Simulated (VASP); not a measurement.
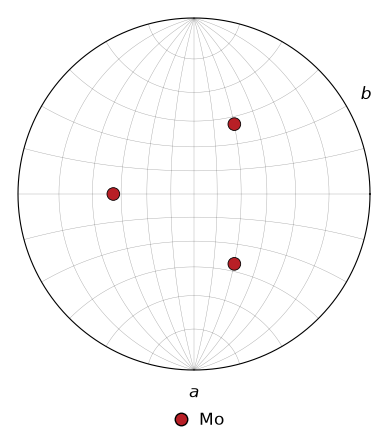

Crystal: MoSe2, a cell listed in the Materials Project, as set up for an electronic-structure calculation. Directions from one selenium atom at (2/3, 1/3, 0.672) to its bonded neighbours, in stereographic projection down c (filled: above the plane of the page or in it, open: below). The drawing is computed from the coordinates (standard cell, symmetry found to 0.002 Å).

Neighbours are counted up to 3.24 Å for Mo.

```cif
data_structure
_symmetry_space_group_name_H-M 'P 1'
_symmetry_Int_Tables_number 1
_cell_length_a 3.3212
_cell_length_b 3.3212
_cell_length_c 36.0445
_cell_angle_alpha 90.000
_cell_angle_beta 90.000
_cell_angle_gamma 120.000
_cell_volume 344.31
loop_
_atom_site_label
_atom_site_type_symbol
_atom_site_fract_x
_atom_site_fract_y
_atom_site_fract_z
_atom_site_occupancy
Mo1 Mo 0.33333 0.66667 0.09444 1
Mo2 Mo 0.33333 0.66667 0.71746 1
Mo3 Mo 0.66667 0.33333 0.28254 1
Mo4 Mo 0.66667 0.33333 0.90556 1
Se1 Se 0.66667 0.33333 0.04854 1
Se2 Se 0.66667 0.33333 0.67162 1
Se3 Se 0.33333 0.66667 0.23664 1
Se4 Se 0.33333 0.66667 0.85967 1
Se5 Se 0.66667 0.33333 0.14033 1
Se6 Se 0.66667 0.33333 0.76336 1
Se7 Se 0.33333 0.66667 0.32838 1
Se8 Se 0.33333 0.66667 0.95146 1
```

How many neighbours are there, and at what angles?

3: 3 Mo at 2.53 Å. Angles between bonds: 82° (3×).

What is the site's symmetry in the crystal?

Point group 3m (C3v), order 6: one threefold axis, three mirror planes. In P-3m1, No. 164 this is Wyckoff position 2d.

The PBE single point behind this (12 atoms in its input) took 6.8 min on one MPI rank of Intel Xeon 6975P-C (Granite Rapids). Command: `mpirun -np 1 vasp_std > vasp.out`. The host was shared with other jobs.
